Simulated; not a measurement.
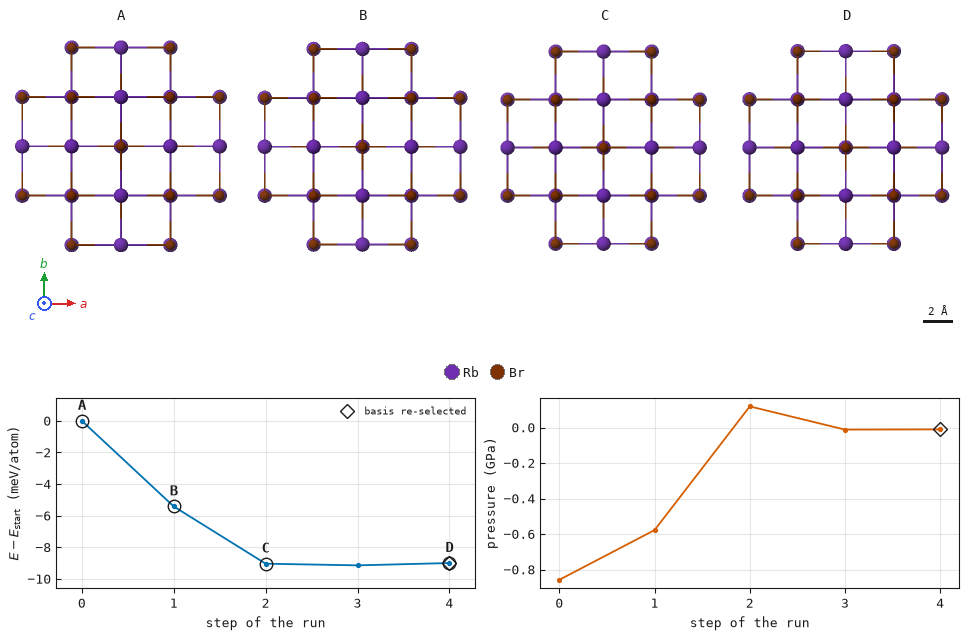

Frames of a relaxation of crystalline RbBr (built on the measured structure type), marked on the history of the run. A ball-and-stick model of the conventional cell (4 times the calculation's cell), seen along the c axis. Lengths and directions refer to the drawn axes.

All numbers below come from DFT, PBEsol, plane waves, PAW. Set-up: plane-wave cutoff 420 eV; k-point mesh 6 × 6 × 6; occupations fermi dirac; smearing width 0.02 eV; no spin polarisation; cell and atoms relaxed; force threshold 0.005 eV/Å.

Question: Describe the path.

Answer: After 3 accepted moves (4 points after the start) the energy has fallen by 9.0 meV per atom. All forces vanish by symmetry, so only the cell relaxes. The pressure goes from −0.86 to −0.01 GPa. At 1 point the geometry stayed and the basis and grid were re-selected for the new cell (energy shift of 0.1 meV per atom at most each time). The atoms keep their places relative to the cell (all moves are under 0.005 Å). The volume changes by −7.1 %, with a = b = c 7.017 → 6.846 Å (−2.4 %). Among the contacts that change: Br–Rb 3.509 → 3.423 Å. The space group stays Fm-3m (No. 225). The run took of the order of 6 core-seconds on a shared host. Energy changes below include the shifts from bases selected anew. From step 0 to 1: volume −2.8 %, energy −5.4 meV per atom. From step 1 to 2: volume −5.4 %, energy −3.6 meV per atom. From step 2 to 4: volume +0.9 %, energy +0.0 meV per atom.

| step | E − E(0), meV/atom | pressure, GPa | volume, Å³/atom | note |
| --- | --- | --- | --- | --- |
| 0 | 0.00 | -0.86 | 43.195 |  |
| 1 | -5.42 | -0.58 | 42.004 |  |
| 2 | -9.04 | 0.12 | 39.743 |  |
| 3 | -9.14 | -0.01 | 40.111 |  |
| 4 | -9.00 | -0.01 | 40.111 | same geometry, new basis |
